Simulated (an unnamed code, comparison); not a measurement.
System: MgNH₁₆PO₁₀, space group Pmn2_1 (No. 31).

Method: density functional and related methods for the ideal system with static nuclei, beside a published experiment (unnamed code).

```json
{"setting": "method", "value": "PBE+D3(BJ)"}
{"setting": "wave cutoff", "value": "420 eV"}
{"setting": "k mesh", "value": "4x4x2"}
```

The measurement: X-ray diffraction; bulk crystal.

Describe the result: the comparison of calculated and measured values of the lattice constant. The cases: a; b; c.

The mean deviation, computed less measured, is −0.01 Å and the mean absolute deviation 0.03 Å. The largest miss is that of b: 6.07 computed against 6.12 Å measured. The values, computed (measured): a 6.96 (6.96); b 6.07 (6.12); c 11.23 (11.21).

```
value  computed lattice constant (Å)  measured
    a                           6.96      6.96
    b                           6.07      6.12
    c                          11.23     11.21
```

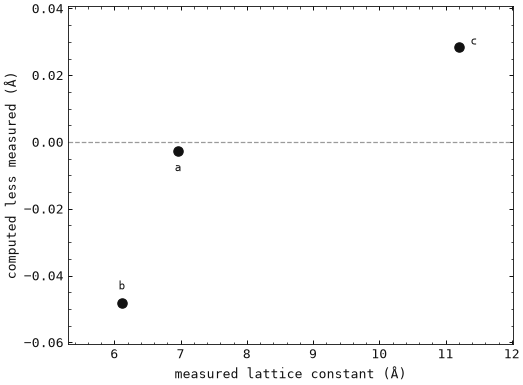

The deviations are plotted against the measured values.

Caveats: measured value quoted from an earlier experiment; about the measurement of a: literature value from cited reference; measurement temperature not stated; same lattice constant in the same Pmn2_1 setting; measured at an unstated temperature, computed with static nuclei; about the measurement of b: literature value from cited reference; measurement temperature not stated; same lattice constant in the same Pmn2_1 setting; measured at an unstated temperature, computed with static nuclei; about the measurement of c: literature value from cited reference; measurement temperature not stated; same lattice constant in the same Pmn2_1 setting; measured at an unstated temperature, computed with static nuclei.

Timing: 7 of the runs behind this (unnamed code; inputs of 58 atoms) took 8.1 s to 2.5 min of wall time each (median 2 min), on 8 threads of Intel Xeon 6975P-C (Granite Rapids). Among them: PBE+D3(BJ) single point, 8.1 s; PBE+D3(BJ) cell relaxation (2 runs), 87 s to 2 min each; PBE cell relaxation, 2 min. Launch command: `dft run input.yaml --threads 8 --pin off --max-ram 22528MiB --backend cpu --events-out ev --progress --plain --runs-dir out`. This isn't a like-for-like benchmark. The hosts were shared, and the unnamed code was a development build.
